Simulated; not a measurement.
System: HgBr, space group I4/mmm (No. 139).

The given structure:
```xyz
4
Lattice="-2.3300 2.3300 5.5600 2.3300 -2.3300 5.5600 2.3300 2.3300 -5.5600" Properties=species:S:1:pos:R:3 pbc="T T T"
Hg    0.0000    0.0000    1.2010
Hg    0.0000    0.0000    9.9190
Br    0.0000    0.0000    3.9810
Br    0.0000    0.0000    7.1390
```

Computed with an electronic-structure code: all atoms of one element of a crystal moved along a line, all else fixed, by plane-wave density functional theory with PAW datasets, free energies less that of the undisturbed cell, pressure positive in compression; scalar-relativistic. Level: LDA, no spin polarisation.

```csv
setting,value
wave cutoff,420 eV
k mesh,8×8×8
occupations,Gaussian
smearing width,0.05 eV
k shift,"(0, 0, 0) (mesh steps)"
start,as given
moved element,Br
direction,"(0, 0, 1) (Cartesian unit vector)"
```

Predict the energy change, force along the direction (sum over moved atoms), pressure and gap on the k mesh against displacement. The displacement takes the values −0.500, −0.250, 0.000, 0.375 Å.

The energy rises on both sides of the starting structure, which is therefore the lowest of these points. The energy change is 0.5627 eV/cell at displacement −0.500 Å and 0.2389 eV/cell at 0.375 Å; the lowest computed point is at displacement 0.000 Å (0.0000 eV/cell), and no other minimum shows among the points. The force along the direction (sum over moved atoms) falls from 3.57 eV/Å at displacement −0.500 Å to −1.78 eV/Å at 0.375 Å, and changes sign near 0.00 Å. The pressure goes from 2.594 GPa at displacement −0.500 Å to 0.501 GPa at 0.375 Å, not monotonically, with a low of −1.710 GPa at 0.000 Å, and changes sign near −0.31 Å and 0.29 Å.

```csv
displacement (Å),energy change (eV/cell),force along the direction (sum over moved atoms) (eV/Å),pressure (GPa),gap on the k mesh (eV)
-0.500,0.5627,3.57,2.594,1.403
-0.250,0.0834,0.81,-0.789,1.358
0.000,0.0000,0.00,-1.710,1.359
0.375,0.2389,-1.78,0.501,1.365
```

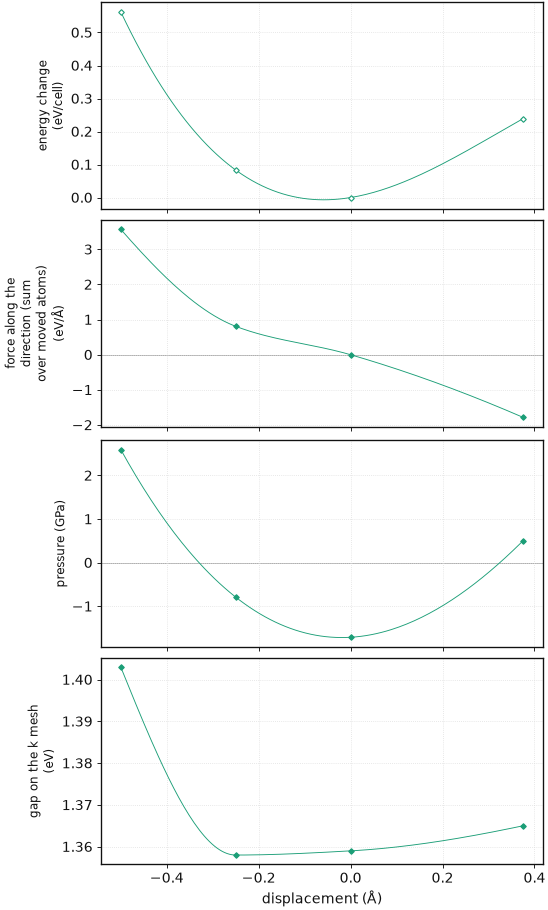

Note: reference crystal is not relaxed.

Cost: 4 of the runs behind this (LDA single point; inputs of 4 atoms) took 9 to 15 s of wall time each, on one thread (processor not recorded). The program was a development build.
